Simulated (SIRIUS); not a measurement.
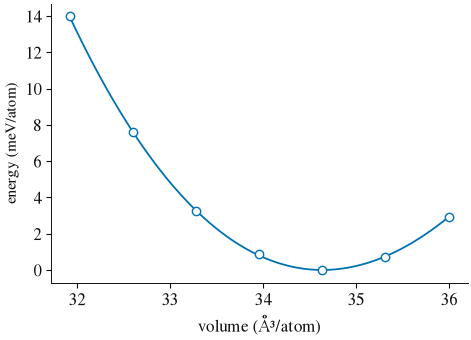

The picture above shows the energy against volume.

How it was computed, with SIRIUS 7.12.0: all-electron LAPW DFT, no spin polarisation; energies at scaled volumes of the given cell, shape and fractions fixed, counted from the fit's minimum, third-order Birch-Murnaghan fit. Level: PBE.

> For which of these solids was it computed?
A. I, I4/mmm (No. 139)
B. Cu₃Pd, Pm-3m (No. 221)
C. K₂S, Fm-3m (No. 225)

C, K₂S: energy from −0.01 meV/atom to 13.99 meV/atom, V0 34.64 Å³/atom, B0 18.6 GPa. The others give: I, energy from 0.16 meV/atom to 15.63 meV/atom, V0 44.9 Å³/atom, B0 22.4 GPa; Cu₃Pd, energy from 0.11 meV/atom to 48.22 meV/atom, V0 12.86 Å³/atom, B0 147 GPa.

For I, limits of the calculation: the atomic fractions, and in a volume scan the shape, are frozen while scaling, which makes layered, chain and framework solids too stiff.

Time and hardware: 3 timed runs behind this (PBE equation of state) needed 6.6 to 28 min of wall time each, on one thread of various Arm Neoverse and Intel Xeon processors. The hosts were shared, so the times are rough.
